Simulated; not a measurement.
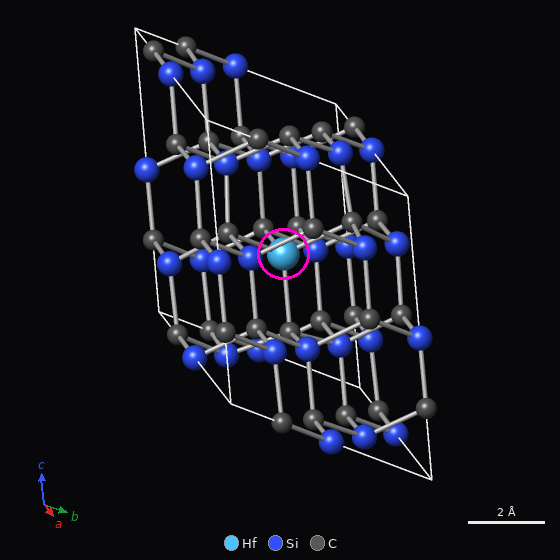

The crystal in a ball-and-stick representation, seen slightly off an axis. The frame is the supercell; atoms at its boundary are shown with their periodic copies. The host is SiC, in a cell of 32 sites, and the cell is neutral. A ring marks the defect's site.

Q: Describe the defect.

A: Hafnium on a silicon site (a substitutional impurity). It is bonded to four C in a tetrahedral arrangement at about 2.1 Å.

The atoms were relaxed in the host's cell with DFT PBEsol, scalar-relativistic, plane waves, PAW.

The PBEsol relaxation behind this (32 atoms in its input) took 9.5 s of wall time on 8 threads of Arm Neoverse V1, with a peak memory of 0.75 GiB. The machine was shared with other jobs. The program was a development build.
